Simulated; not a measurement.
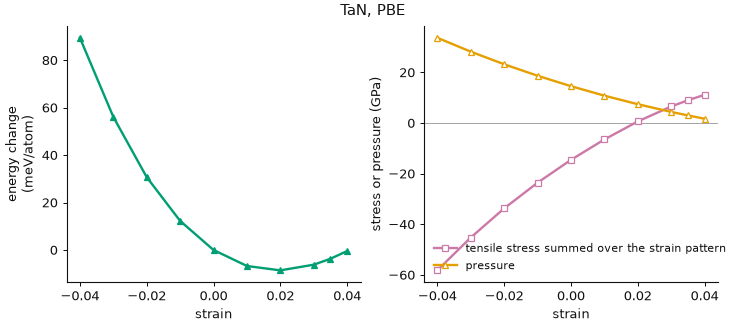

The plot gives the computed energy change, tensile stress summed over the strain pattern and pressure against strain for TaN, space group Fm-3m (No. 225).

Cell as given: a = 3.082 Å, b = 3.082 Å, c = 3.082 Å, α = 60.00°, β = 60.00°, γ = 60.00°; 2 atoms.

Method: homogeneous strain of a crystal along one Voigt pattern with engineering shear, fractional coordinates fixed, by plane-wave density functional theory with PAW datasets, free energies less that of the undisturbed cell, pressure positive in compression; scalar-relativistic. Level: PBE, no spin polarisation.

- wave cutoff: 420 eV
- k mesh: 18×18×18
- occupations: Gaussian
- smearing width: 0.15 eV
- k shift: (0, 0, 0) (mesh steps)
- start: as given
- strain pattern: (1, 0, 0, 0, 0, 0) (xx yy zz yz xz xy with engineering shear)

The numbers behind the figure:

```
strain  energy change (meV/atom)  tensile stress summed over the strain pattern (GPa)  pressure (GPa)
-0.040                     89.47                                                -58.2            33.7
-0.030                     56.13                                                -45.3            28.2
-0.020                     30.71                                                -33.7            23.2
-0.010                     12.27                                                -23.6            18.7
 0.000                      0.00                                                -14.6            14.6
 0.010                     -6.75                                                 -6.5            10.8
 0.020                     -8.59                                                  0.6             7.4
 0.030                     -6.20                                                  6.5             4.4
 0.035                     -3.69                                                  9.0             3.0
 0.040                     -0.43                                                 11.2             1.7
```

Keep in mind: reference crystal is not relaxed.

Run times: 10 of the runs behind this (PBE single point; inputs of 2 atoms) needed 4.3 to 12 s of wall time each (median 7.7 s), on one thread of Arm Neoverse V2 or Intel Xeon Platinum 8488C (Sapphire Rapids). Launch command: `dft run input.yaml --threads 1 --pin off --max-ram 2560MiB --backend cpu --events-out ev --progress --plain --runs-dir out`. The hosts were shared, and the program was a development build.
